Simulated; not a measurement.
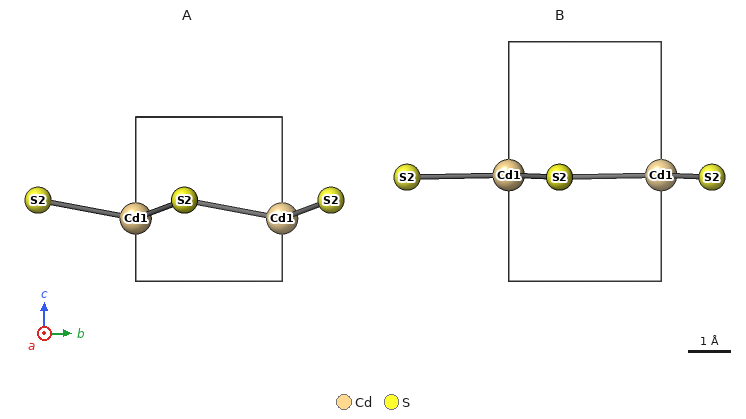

Two geometries of solid CdS (set up in P3m1), drawn at one scale. One is the start of a relaxation, the other its converged end. Style: ball-and-stick. Shown: the cell of the calculation, along the a axis.

These are results of an electronic-structure code, Kohn-Sham DFT of a periodic cell, LDA, built-in PAW, not measurements. Settings: plane-wave cutoff 420 eV; k-point mesh 7 × 7 × 5; occupations fermi-dirac; smearing width 0.05 eV; no spin polarisation; cell and atoms relaxed; force threshold 0.01 eV/Å; at most 40 steps.

Question: Which one is relaxed?

Answer: Structure A is the relaxed one. The run lets cell and atoms move. The largest moves relative to the cell, 0.24 Å, are those of Cd1 and S2. Cd1 goes along −c. Largest moves by element: Cd 0.24 Å, S 0.24 Å. Cell: a = b 4.261 → 4.094 Å (−3.9 %), c 5.804 → 3.978 Å (−31.5 %). Volume −36.7 %. Some distances before and after: Cd1–S2 2.461 → 2.405 Å. Bond angles that change, for instance: S2–Cd1–S2 120.0° → 116.7°, Cd1–S2–Cd1 120.0° → 116.7°. The space group stays P3m1 (No. 156). After 14 accepted moves (16 points after the start) the energy has fallen by 53.2 meV per atom. The largest force component goes from 0.027 to 0.00088 eV/Å. Pressure: −2.50 GPa at the start and −0.01 GPa at the end. The line search rejected the trial step at point 12 of the run, counted from 0. At 1 point the geometry stayed and the basis and grid were re-selected for the new cell (energy shift of 0.7 meV per atom at most each time).

Limits of the set-up: layers or molecules are held without a dispersion correction, so any spacing between them is unreliable.

Time and hardware: the LDA cell relaxation behind this (2 atoms in its input) took 47 s of wall time on 2 threads of Arm Neoverse V1, with a peak memory of 0.38 GiB. Command: `dft run input.yaml --threads 2 --pin off --max-ram 5632MiB --backend cpu --events-out ev --progress --plain --runs-dir out`. The host was shared, so the time is rough. The program was a development build.
